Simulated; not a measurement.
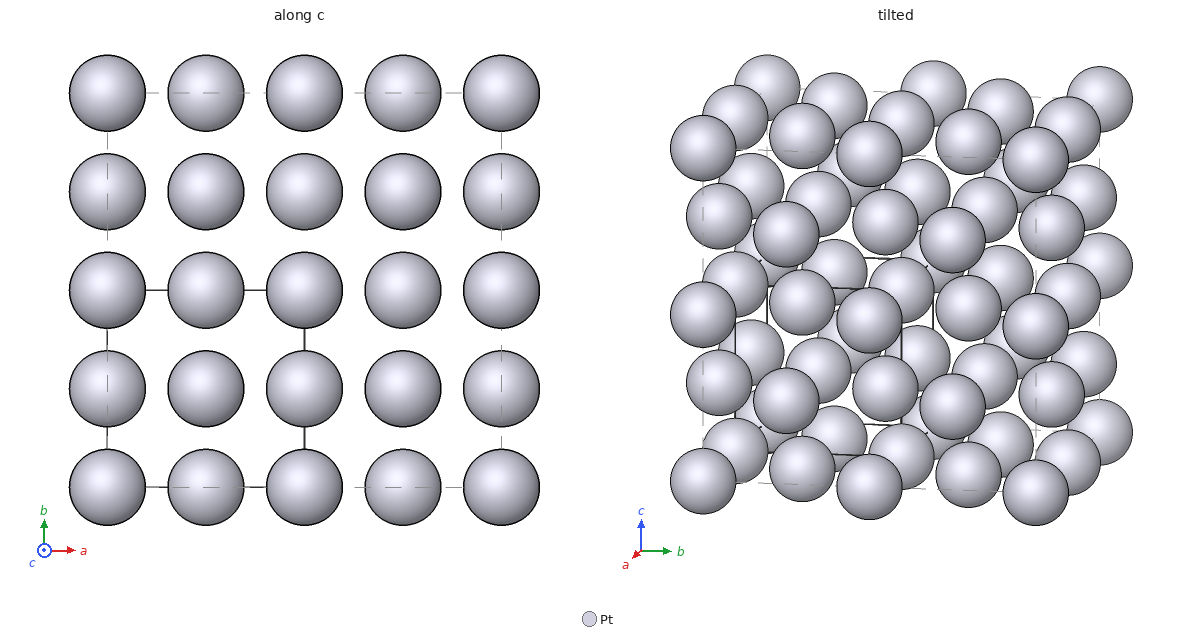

Structure drawing (spheres-only), viewed along the c axis and slightly off an axis. One conventional unit cell is drawn solid; the view covers 2×2×2 cells.

Pt, space group Fm-3m (No. 225), a = 3.86 Å, b = 3.86 Å, c = 3.86 Å, α = 90.00°, β = 90.00°, γ = 90.00°.

Run with DFT PBEsol, scalar-relativistic, plane waves, PAW and these settings: wavefunction cutoff 420 eV, k-points about 0.14 Å⁻¹ apart, Fermi-Dirac smearing of 0.15 eV, no spin polarisation.

**Classify it as metallic or gapped, with the value.**

No gap: in this calculation bands cross the Fermi level.

**Under what pressure is the structure?**

The computed pressure is 15.0 GPa (compressed: it would expand).

The structure comes from a measured structure from the Crystallography Open Database. The cell was then strained or its atoms displaced on purpose. The program was used for an electronic-structure calculation on it.

At this level of theory the cell isn't at rest (compressed, at 15 GPa), so its distances can differ from those at equilibrium, the more so the softer the solid.

Timing: the PBEsol elastic-constant run behind this took 54 s (wall time) on one thread of Intel Xeon Platinum 8488C (Sapphire Rapids), with a peak memory of 0.56 GiB. Command: `dft run input.yaml --threads 1 --pin off --max-ram 3072MiB --backend cpu --events-out ev --progress --plain --runs-dir out`. The host was shared with other jobs. The program was a development build.
